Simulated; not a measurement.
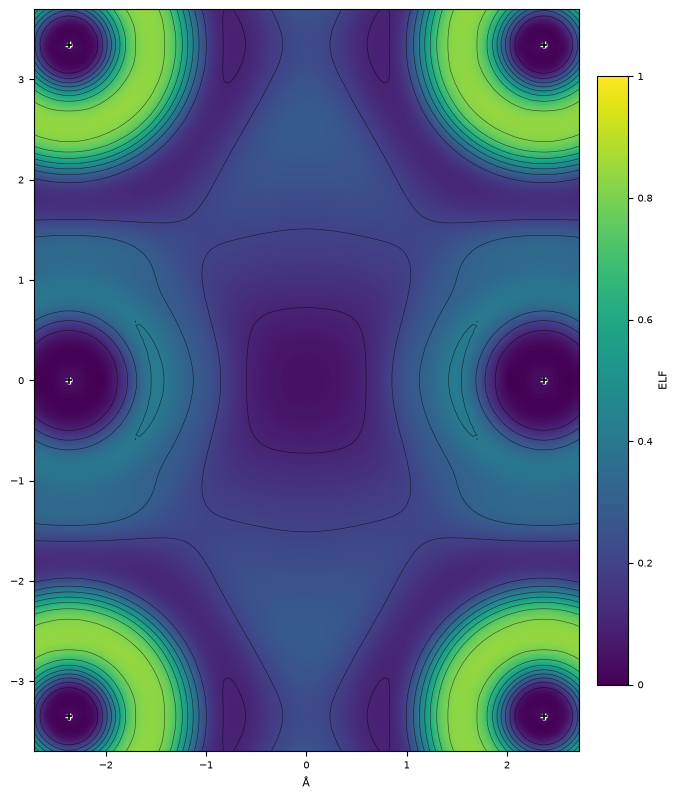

The electron localisation function on a plane through atoms (crosses mark nuclei in the plane).

These are results of DFT, PBEsol, PAW with the program's default frozen-core files, scalar-relativistic, not measurements.

Candidates:
A. LaTl3, a = 4.73 Å, b = 4.73 Å, c = 4.73 Å, α = 90.00°, β = 90.00°, γ = 90.00°. Space group Pm-3m; computed pressure about 2 GPa in this cell.
B. PbS, a = 5.82 Å, b = 5.74 Å, c = 11.76 Å, α = 90.00°, β = 95.22°, γ = 90.00°. Space group C2/m; changed on purpose from its base cell (equal xx and yy strain of -1 %, PAW files); not relaxed (largest force 0.6 eV/Å).
C. TiSe2, a = 3.49 Å, b = 3.49 Å, c = 5.92 Å, α = 90.00°, β = 90.00°, γ = 120.00°. Space group P-3m1; not relaxed (largest force 0.3 eV/Å); computed without spin polarisation.

> Which system is this?

Candidate A: LaTl3 on the (110) plane of the conventional cell, which holds La and Tl. La–Tl (3.35 Å): the ELF is about 0.15 at the midpoint (no localised pair shows between them).

Run times: 3 timed runs behind this (inputs of 3 to 4 atoms) needed 11 to 19 s of wall time each, on one thread of Arm Neoverse V1 or Arm Neoverse V2. The hosts were shared, so the times are rough. The program was a development build.
